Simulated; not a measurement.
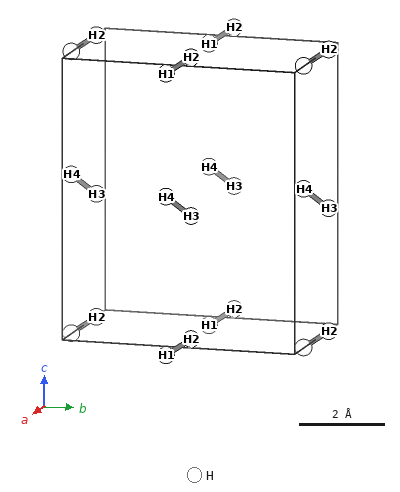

*The structure as given in the input (ball-and-stick view of the cell 2 times as large as that of the calculation, set on its symmetry axes, seen slightly off an axis; atoms are numbered from 1 in the order of the input).*

Near neighbours in the crystal (not all of them lie inside the picture): H has 1 H at 0.76 Å.

Run report: H, geometry relaxation

The run: geometry relaxation of H (Cmcm, 4 atoms in the cell). Method and program: DFT PBE, scalar-relativistic, plane waves, PAW, no spin polarisation.

The structure derives from a Materials Project entry. It belongs to a series of runs on one base structure; here: volume × 1.03, shape and atoms relaxed. Figures and captions count atoms from 1; the log counts them from 0 in places.

## What the program printed
```
Engine: dft, x86_64-unknown-linux-gnu
Pseudopotentials: kind: paw
Pseudopotential: H, paw, valence charge 1, recommended cutoff 420 eV (normal), H.paw
Functional definition: PBE
  parameter kappa = 0.804
  parameter beta = 0.06672455060314922
  exchange = pbe_x(kappa = kappa, mu = beta*pi^2/3)
  correlation = pbe_c(beta = beta)
Crystal: 4 atoms, lattice volume = 70.559 Å³
Basis set: ecut = 420 eV, 1395 PW (Γ), exchange–correlation on 48×48×96 points (8 copies of the dense FFT grid, shifted against one another)
Bands: 6, of which v1, the nominal top of the filled ones, is band 2 counted from 1 (1 counted from 0)
Symmetry: 8 space group operations
Space group: Cmcm (ITA 63), of the structure as read, at distance tolerance 4.1e-5 Å
k-points: 63 of 256
Non-local potential: H, projectors of the file, l = 0: 2, l = 1: 1
PAW form: soft (Blöchl's): semilocal exchange-correlation on the pseudo side does not see the compensation charge
PAW one-centre angular grid: H, 110 points (default); XC on 64 Gauss nodes
Initial density: superposition of atomic densities (neutral atoms: chi_scale 0, normalization atom), corrected by the library's trained network
Initial wavefunctions: pseudopotential atomic-orbital guess
Functional: x = pbe(κ = 0.804, μ = 0.2195149727645171), c = pbe(β = 0.06672455060314922)
SCF iter   1: F=—  HF=-63.517476 eV  |F-HF|=—  |Δ(HF+E_count)|=         —  Δρ=5.02e-4  dr2=2.35e-4  ethr=1.77e-3  ⟨swp⟩=3.9  Hψ=3096  notcnv=0
preconditioner: auto → none  [insulator: Δε(μ)=8.735 eV  Ē_g=12.268 eV  σ=0.020 eV  W_gap=1.00  n_scr=2 (ndim 8)  ℏωp=8.8 eV  f_vac=0.204  D(μ)=0.00/eV (n_scr^D=0)  ε∞_Penn≈1.5]
SCF iter   2: F=—  HF=-63.517346 eV  |F-HF|=—  |Δ(HF+E_count)|=   1.30e-4  Δρ=1.97e-4  dr2=2.78e-5  ethr=5.87e-6  ⟨swp⟩=2.0  Hψ=1260  notcnv=0
SCF iter   3: F=—  HF=-63.517276 eV  |F-HF|=—  |Δ(HF+E_count)|=   7.01e-5  Δρ=6.53e-5  dr2=2.10e-6  ethr=6.95e-7  ⟨swp⟩=2.0  Hψ=754  notcnv=0
iter 4 did not close the SCF: its close was put off for the readings that it lacked (scf_convergence_deferred on its scf_iter line)
SCF iter   4: F=-63.517283 eV  HF=-63.517283 eV  |F-HF|=1.39e-8  |Δ(HF+E_count)|=   7.12e-6  Δρ=6.81e-6  dr2=1.91e-8  ethr=5.25e-8  ⟨swp⟩=2.0  Hψ=670  notcnv=0
iter 5 did not close the SCF: its close was put off for the readings that it lacked (scf_convergence_deferred on its scf_iter line)
SCF iter   5: F=-63.517283 eV  HF=-63.517283 eV  |F-HF|=1.24e-10  |Δ(HF+E_count)|=   1.68e-8  Δρ=5.77e-7  dr2=1.43e-10  ethr=4.79e-10  ⟨swp⟩=2.1  Hψ=504  notcnv=0
SCF iter   6: F=-63.517283 eV  HF=-63.517283 eV  |F-HF|=1.46e-12  |Δ(HF+E_count)|=  9.31e-11  Δρ=4.80e-8  dr2=1.42e-12  ethr=3.59e-12  ⟨swp⟩=3.2  Hψ=1336  notcnv=0
SCF 1 converged in 6 iterations: F = -63.517283 eV  dr2 = 1.42e-12
  greatest PAW one-centre occupation: 0.368 electrons in one spin orbital (limit 2), on the H atom at site 3 (counted from 0), in its partial waves of l = 0
relax step   1: F+E_penalty+E_count = -63.51728267 eV  Δ(F+E_penalty+E_count) = +0.000e0 eV  max|allowed force component| = 2.020e-1 eV/Å  Δτ_max = 0.0000 Å  P = -0.266 GPa  Ω = 70.559 Å³  fix = [volume]  reactions: volume -0.266 GPa  (6 SCF iters, accepted)
Initial density: handed on by an earlier stage of this run
Initial wavefunctions: those handed on with the density
iter 1 solved again at ethr=8.85e-6 eV; its pass at ethr=3.10e-3 eV (dr2=3.54e-4 eV) is discarded
SCF iter   1: F=—  HF=-63.519251 eV  |F-HF|=—  |Δ(HF+E_count)|=         —  Δρ=1.00e-3  dr2=3.77e-4  ethr=8.85e-6  ⟨swp⟩=1.0  Hψ=3639  notcnv=0
preconditioner: auto → none  [insulator: Δε(μ)=8.868 eV  Ē_g=12.373 eV  σ=0.020 eV  W_gap=1.00  n_scr=2 (ndim 8)  ℏωp=8.8 eV  f_vac=0.194  D(μ)=0.00/eV (n_scr^D=0)  ε∞_Penn≈1.5]
SCF iter   2: F=—  HF=-63.519111 eV  |F-HF|=—  |Δ(HF+E_count)|=   1.40e-4  Δρ=3.98e-4  dr2=5.10e-5  ethr=8.85e-6  ⟨swp⟩=1.0  Hψ=379  notcnv=0
SCF iter   3: F=—  HF=-63.519103 eV  |F-HF|=—  |Δ(HF+E_count)|=   7.81e-6  Δρ=3.02e-5  dr2=4.54e-7  ethr=1.28e-6  ⟨swp⟩=2.1  Hψ=502  notcnv=0
SCF iter   4: F=-63.519103 eV  HF=-63.519103 eV  |F-HF|=5.14e-8  |Δ(HF+E_count)|=   1.46e-7  Δρ=1.50e-5  dr2=9.78e-8  ethr=1.00e-8  ⟨swp⟩=8.1  Hψ=2353  notcnv=0
SCF 2 converged in 4 iterations: F = -63.519103 eV  dr2 = 9.78e-8
  greatest PAW one-centre occupation: 0.370 electrons in one spin orbital (limit 2), on the H atom at site 3 (counted from 0), in its partial waves of l = 0
relax step   2: F+E_penalty+E_count = -63.51910337 eV  Δ(F+E_penalty+E_count) = -1.821e-3 eV  max|allowed force component| = 6.924e-3 eV/Å  Δτ_max = 0.0035 Å  P = +0.005 GPa  Ω = 70.559 Å³  energy of the carried Pulay correction = +3.357e-16 eV  fix = [volume]  reactions: volume +0.005 GPa  (4 SCF iters, dr2 threshold 4.00e-7 eV, accepted)
Initial wavefunctions: pseudopotential atomic-orbital guess (no wavefunctions were taken with the density)
iter 1 solved again at ethr=8.67e-8 eV; its pass at ethr=3.10e-3 eV (dr2=3.47e-6 eV) is discarded
SCF iter   1: F=—  HF=-63.519135 eV  |F-HF|=—  |Δ(HF+E_count)|=         —  Δρ=1.57e-5  dr2=1.06e-7  ethr=8.67e-8  ⟨swp⟩=2.0  Hψ=4139  notcnv=0
preconditioner: auto → none  [insulator: Δε(μ)=8.844 eV  Ē_g=12.354 eV  σ=0.020 eV  W_gap=1.00  n_scr=2 (ndim 8)  ℏωp=8.8 eV  f_vac=0.194  D(μ)=0.00/eV (n_scr^D=0)  ε∞_Penn≈1.5]
SCF iter   2: F=—  HF=-63.519109 eV  |F-HF|=—  |Δ(HF+E_count)|=   2.64e-5  Δρ=5.51e-6  dr2=1.06e-8  ethr=2.65e-9  ⟨swp⟩=2.0  Hψ=504  notcnv=0
SCF iter   3: F=-63.519109 eV  HF=-63.519109 eV  |F-HF|=7.91e-11  |Δ(HF+E_count)|=  2.55e-10  Δρ=5.56e-7  dr2=5.82e-11  ethr=4.00e-12  ⟨swp⟩=4.0  Hψ=1447  notcnv=0
SCF 3 converged in 3 iterations: F = -63.519109 eV  dr2 = 5.82e-11
relax step   3: F+E_penalty+E_count = -63.51910890 eV  Δ(F+E_penalty+E_count) = -5.530e-6 eV  max|allowed force component| = 6.666e-3 eV/Å  Δτ_max = 0.0000 Å  P = +0.006 GPa  Ω = 70.559 Å³  fix = [volume]  reactions: volume +0.006 GPa  stress off target by 2.48e-2 GPa on what of the cell is left free  SCF on the basis re-selected at this cell (its energy is not comparable with the rows above)  (3 SCF iters)
```

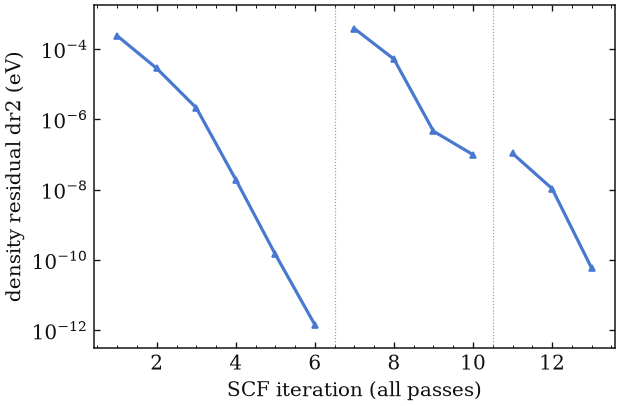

*Convergence of the self-consistent field: density residual dr2 against the SCF iteration. The dotted lines part the SCF passes of the relaxation: geometry steps, rejected trials and re-solves on a re-selected basis.*

The passes take 6, 4 and 3 iterations.

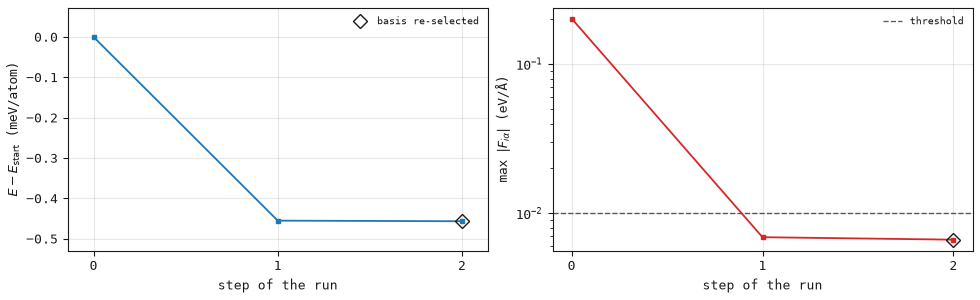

*Progress of the relaxation, step by step (the first geometry is step 0 here and step 1 in the log).*

Over 1 geometry step the energy falls by 0.5 meV per atom. Largest force component: 0.2 eV/Å at the start, 0.0067 eV/Å at the end. The pressure goes from −0.27 to 0.01 GPa. The atoms keep their places relative to the cell (all moves are under 0.005 Å). Distances before and after: H1–H2 0.758 → 0.751 Å. The space group stays Cmcm (No. 63). A last SCF at the same geometry on a re-selected plane-wave basis shifts the energy by next to nothing (0.0 meV per atom). (Atoms are counted from 1 in the order of the input.)

```
basis re-selected at this cell: Δ(F+E_penalty+E_count) = -5.530e-6 eV, ΔP = +0.000 GPa vs the last step (what re-selecting the basis moved, of the pressure what is left beyond the Pulay correction that the steps carried, after the strain that the cell walked since its last selection, with what the two solves' SCF thresholds leave and, on support functions, any second-order correction that the steps lacked; it is no measure of the basis error at this ecutwfc). This SCF's stress stands 2.48e-2 GPa from its target on what of the cell is left free (relax.cell.stress_tol is 1.00e-1 GPa) and its largest allowed force component is 6.67e-3 eV/Å (relax.f_tol is 1.00e-2 eV/Å): within both
SCF converged after 3 iterations
Free energy (F): -63.519109 eV
Harris-Foulkes:  -63.519109 eV  (|F-HF|=7.91e-11)
Internal energy: -63.519109 eV  (E = F + TS)
E sigma→0 (E₀):  -63.519109 eV
Fermi energy:    -4.401669 eV
--- Per-component energies (eV) ---
  E_band       = -37.277392
  E_kinetic    = 53.546035
  E_local      = -101.588819  (includes V_loc(G=0)·N_el)
  E_nonlocal   = 6.752500
  E_hartree    = 25.964046
  E_xc         = -35.104570
  E_vxc        = -45.090330  (∫ρ·V_xc dr)
  E_paw        = -2.278970  (= ΣΔE_a)
  E_vpaw       = -2.819852  (= ΣTr[D̂ρ^β])
  E_aug_tail   = -0.004996  (compensation charges beyond the density's cutoff)
  E_ewald      = -10.804334
  E_smearing   = -0.000000  (= −TS)
  E_closure    = -0.000000  (closes the sum)
  Σ components = -63.519109   (vs F -63.519109, Δ=0.00e0)
--- Forces (eV/Å), atoms counted from 1 ---
  atom   1  H      0.00000000     0.00666646     0.00474931
  atom   2  H      0.00000000    -0.00666646    -0.00474931
  atom   3  H      0.00000000    -0.00666646     0.00474931
  atom   4  H      0.00000000     0.00666646    -0.00474931
  max |Σ_I F_I| component: 1.73e-18 eV/Å
--- Stress (GPa, compression-positive) ---
        0.019045       0.000000       0.000000
        0.000000      -0.018949       0.000000
        0.000000       0.000000       0.017467
  P = ⅓ Tr σ = 0.0059 GPa (0.059 kbar)
--- Band table (eV; the first three rows and the last of 63) ---
  k-point 0: bands = ["-10.1076", "-9.6019", "0.0199", "2.6452", "6.1929", "6.6205"]
  k-point 1: bands = ["-10.0401", "-9.6835", "0.3569", "2.2060", "6.1122", "6.4452"]
  k-point 2: bands = ["-9.8691", "-9.8691", "1.2277", "1.2277", "6.1774", "6.1774"]
  k-point 62: bands = ["-9.0009", "-9.0009", "0.8547", "0.8547", "4.9623", "4.9623"]
--- Relaxed structure (2 steps of the walk, 2 accepted, 1 SCFs on fresh bases) ---
  F+E_penalty+E_count = -63.51910890 eV   max|allowed force component| = 6.666e-3 eV/Å   (the final SCF, on the basis selected at the relaxed cell)
  cell:  # Å, volume = 70.5588 Å³
    - [1.7909166751934746, -2.878033016310738, 0.0]
    - [1.7909166751934746, 2.878033016310738, 0.0]
    - [0.0, 0.0, 6.844633607628712]
  atoms:
    - { symbol: H, position: [0.5534732956062105, 0.4465267043937897, 0.9685967871606681] }
    - { symbol: H, position: [0.4465267043937897, 0.5534732956062105, 0.03140321283933192] }
    - { symbol: H, position: [0.4465267043937897, 0.5534732956062105, 0.4685967871606681] }
    - { symbol: H, position: [0.5534732956062105, 0.4465267043937897, 0.5314032128393319] }
```

## Trajectory as extended XYZ (Å, eV, eV/Å), 3 frames, from step=1 to step=3
```
4
Lattice="1.7905 -2.8795 0.0000 1.7905 2.8795 0.0000 0.0000 0.0000 6.8426" Properties=species:S:1:pos:R:3:forces:R:3 step=1 energy=-63.51728 pressure_GPa=-0.27
H     1.7905   -0.3107    6.6256    0.0000   0.2020   0.1412
H     1.7905    0.3107    0.2170    0.0000  -0.2020  -0.1412
H     1.7905    0.3107    3.2043    0.0000  -0.2020   0.1412
H     1.7905   -0.3107    3.6383    0.0000   0.2020  -0.1412
4
Lattice="1.7909 -2.8780 0.0000 1.7909 2.8780 0.0000 0.0000 0.0000 6.8446" Properties=species:S:1:pos:R:3:forces:R:3 step=2 energy=-63.51910 pressure_GPa=0.01
H     1.7909   -0.3078    6.6297    0.0000   0.0069   0.0049
H     1.7909    0.3078    0.2149    0.0000  -0.0069  -0.0049
H     1.7909    0.3078    3.2074    0.0000  -0.0069   0.0049
H     1.7909   -0.3078    3.6373    0.0000   0.0069  -0.0049
4
Lattice="1.7909 -2.8780 0.0000 1.7909 2.8780 0.0000 0.0000 0.0000 6.8446" Properties=species:S:1:pos:R:3:forces:R:3 step=3 energy=-63.51911 pressure_GPa=0.01
H     1.7909   -0.3078    6.6297    0.0000   0.0067   0.0047
H     1.7909    0.3078    0.2149    0.0000  -0.0067  -0.0047
H     1.7909    0.3078    3.2074    0.0000  -0.0067   0.0047
H     1.7909   -0.3078    3.6373    0.0000   0.0067  -0.0047
```

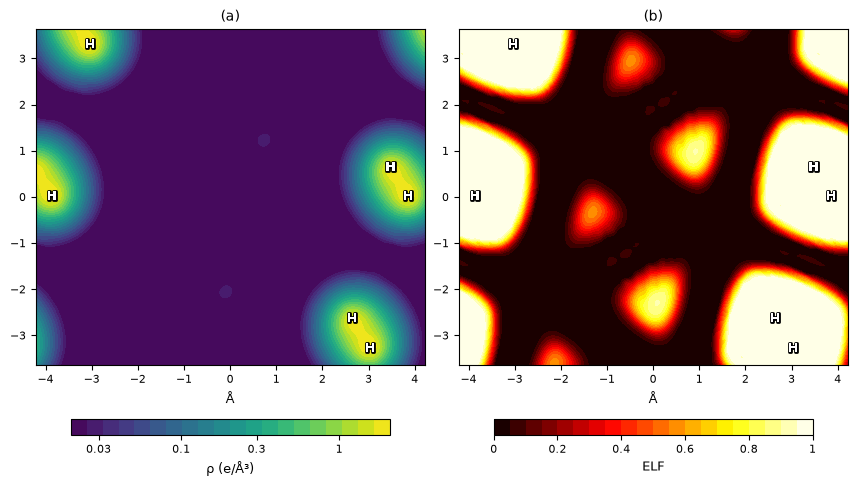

*(a) valence pseudo-density; (b) ELF on the (111) plane of the conventional cell.*

Atoms in the plane: H. The density dies away to nearly zero in the voids. The plotted fields are those of the smooth pseudo-waves, so they aren't physical inside the PAW spheres.

This output came from the following input.

## Input
```yaml
crystal:
  lattice:
    - [1.7905481867, -2.8794630249, 0.0]
    - [1.7905481867, 2.8794630249, 0.0]
    - [0.0, 0.0, 6.8426423046]
  atoms:
    - { symbol: H, position: [0.5539446126, 0.4460553874, 0.9682845208] }
    - { symbol: H, position: [0.4460553874, 0.5539446126, 0.0317154792] }
    - { symbol: H, position: [0.4460553874, 0.5539446126, 0.4682845208] }
    - { symbol: H, position: [0.5539446126, 0.4460553874, 0.5317154792] }
basis:
  ecutwfc: 420
kpoints:
  mp_grid: { grid: [8, 8, 4] }
hamiltonian:
  xc: pbe
scf:
  occupations: { method: gaussian, width: 0.02 }
output:
  forces: true
  stress: true
  eigenvalues: true
  write_density: true
  write_potential: true
  elf: true
  volumetric_format: npy
relax:
  adjacent_minimum: "off"
  f_tol: 0.01
  max_steps: 30
  cell: { stress_tol: 0.1, fix: [volume] }
```

Launched with:
```bash
dft run input.yaml --threads 1 --pin off --max-ram 2560MiB --backend cpu --events-out ev --progress --plain --runs-dir out
```

## Key numbers

```json
{"quantity": "outcome", "value": "converged"}
{"quantity": "space group (tolerance 0.01 Å)", "value": "Cmcm (63)"}
{"quantity": "electrons treated", "value": "4"}
{"quantity": "free energy", "value": "−63.5191 eV"}
{"quantity": "Fermi energy", "value": "−4.402 eV"}
{"quantity": "gap on the k-point mesh", "value": "8.84 eV"}
{"quantity": "pressure", "value": "0.01 GPa"}
{"quantity": "final volume", "value": "70.56 Å³"}
{"quantity": "largest force (length of the vector) at the end", "value": "0.008 eV/Å"}
{"quantity": "final cell", "value": "a = 3.390 Å, b = 3.390 Å, c = 6.845 Å, α = 90.00°, β = 90.00°, γ = 116.21°"}
{"quantity": "hardware", "value": "1 thread of an x86-64 CPU, shared host"}
{"quantity": "wall time", "value": "6.3 s"}
{"quantity": "peak memory", "value": "0.38 GiB"}
```
